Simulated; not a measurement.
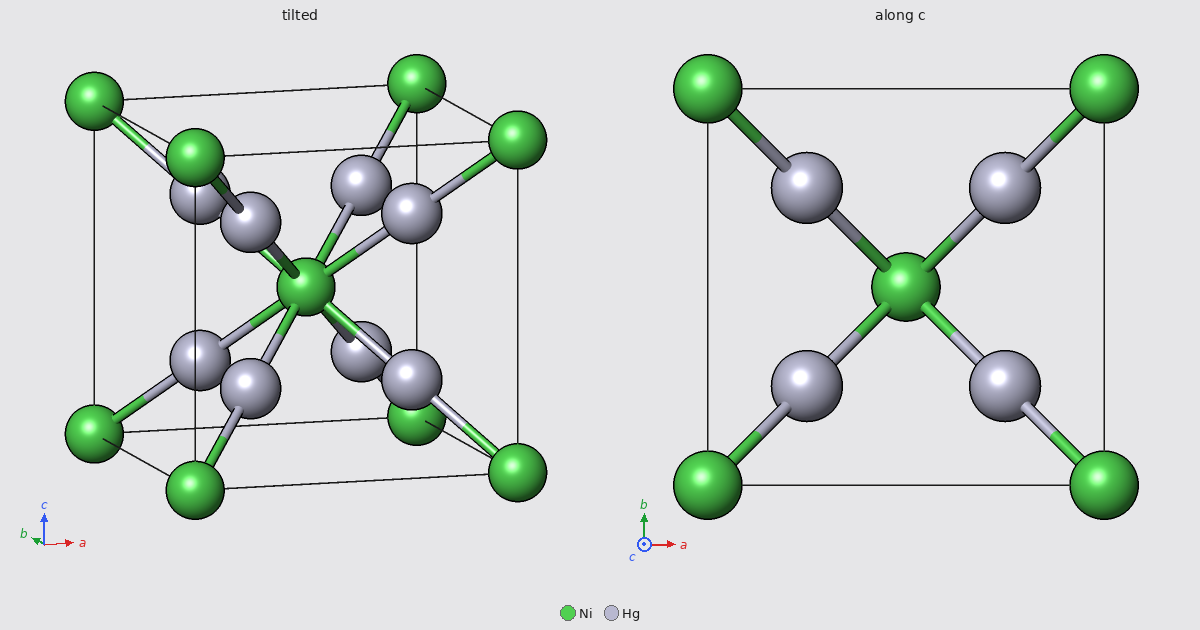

An orthographic ball-and-stick view of the structure, slightly off an axis and along the c axis. The lines enclose the conventional unit cell; boundary atoms appear with their images. Cell: a = 6.17 Å, b = 6.17 Å, c = 6.17 Å, α = 90.00°, β = 90.00°, γ = 90.00°.

The structure was taken from a structure listed in the Materials Project. Earlier steps of the study may have refined or changed the cell and positions. The program was used for an electronic-structure calculation on it.

> Notes on the structure:

The formula is NiHg$_{4}$. The structure has Im-3m (No. 229) symmetry and a body-centred cubic lattice. One cell contains 2 Ni, 8 Hg, 10 atoms in all. About every Ni there are eight Hg in a cubic arrangement at about 2.7 Å. The Hg atoms are each bonded to two Ni in a linear arrangement at about 2.7 Å. The bonds build a three-dimensional framework.

The calculation used DFT PBEsol, scalar-relativistic, plane waves, PAW, with cutoff 420 eV, k-points about 0.18 Å⁻¹ apart, Gaussian smearing of 0.1 eV, no spin polarisation (a spin-restricted run, not always the ground state).

> Is the electronic structure metallic or gapped?

A metal: bands cross the Fermi level.

> What are the atomic charges by Bader's partition?

Ni +0.10 e; Hg -0.02 e.

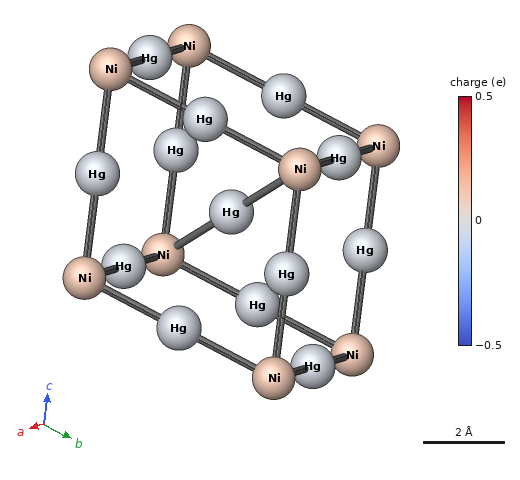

The atoms coloured by those charges. The run's cell of 5 atoms is drawn, so axes and origin can differ from the first picture.

> Does the calculation find this structure at rest?

No. All forces vanish to within 0.01 eV/Å. The pressure is -4.6 GPa, so the cell would contract.

Timing: the PBEsol single point behind this (5 atoms in its input) needed 54 s (wall time) on one thread of Arm Neoverse V2. Command: `dft run input.yaml --threads 1 --pin off --max-ram 2560MiB --backend cpu --events-out ev --progress --plain --runs-dir out`. The host was shared, so the time is rough. The program was a development build.
